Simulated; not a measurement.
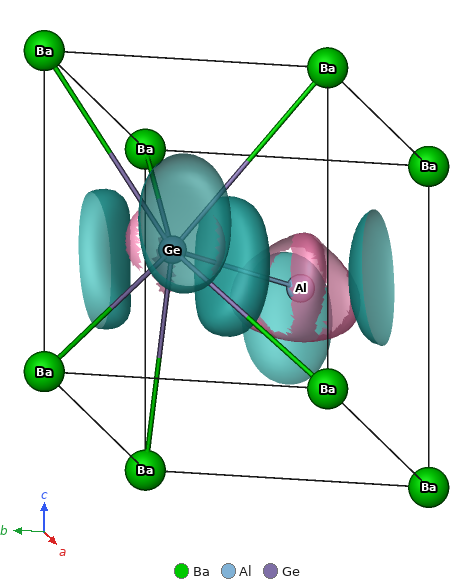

Figure 1: BaAlGe. Deformation density (self-consistent density less superposed neutral spherical atoms): teal surfaces at +0.03 and pink ones at −0.03 e/Å³, in the conventional cell seen at an oblique angle (the regions close to the nuclei are left out). Cores are masked to 1.0 Å (Ba), 0.8 Å (Al) and 0.8 Å (Ge).

Space group P-6m2. The cell comes from a database of computed structures, not from a measurement.

Theory: DFT PBE, scalar-relativistic, plane waves, PAW.

In a PAW calculation such maps are meaningful between the atoms, not at the nuclei.

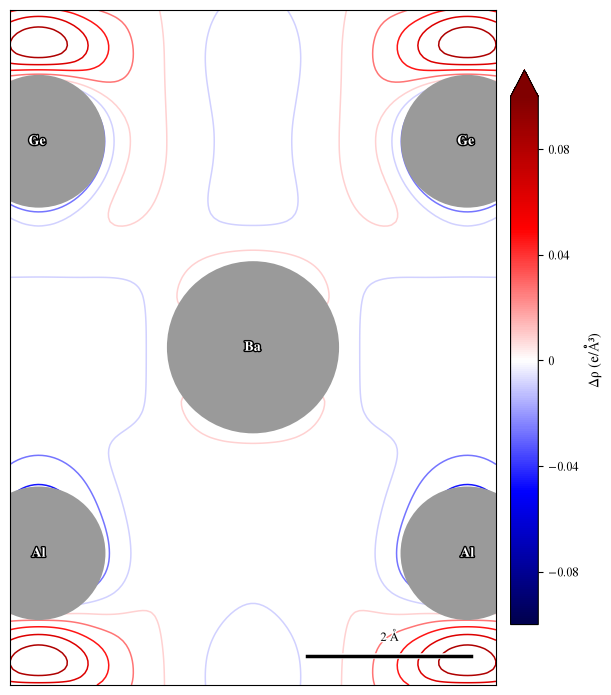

Second picture: a map on the (110) plane of the conventional cell, with grey discs over the atomic cores.

Describe the bonding charge.

Answer. Al–Ge (2.51 Å): Δρ is +0.09 e/Å³ at the midpoint, where it peaks: bond charge of a polar bond. Over the whole cell, outside the masked cores, the largest gain, 0.09 e/Å³, lies 1.3 Å from an aluminium nucleus and 1.3 Å from a germanium one, and the largest loss, 0.04 e/Å³, lies 0.9 Å from an aluminium nucleus. The rearranged charge, half the integral of |Δρ|, is about 0.19 e an atom. Bader charges: Ba +1.09, Al +0.92 and Ge −2.01 e. Among metals such charges hang on how the charge between the atoms is shared out.

The run behind this (3 atoms in its input) took 75 s (wall time) on one thread of Arm Neoverse N1, with a peak memory of 0.41 GiB. Command: `dft run input.yaml --threads 1 --pin off --max-ram 2560MiB --backend cpu --events-out ev --progress --plain --runs-dir out`. The host was shared with other jobs. The program was a development build.
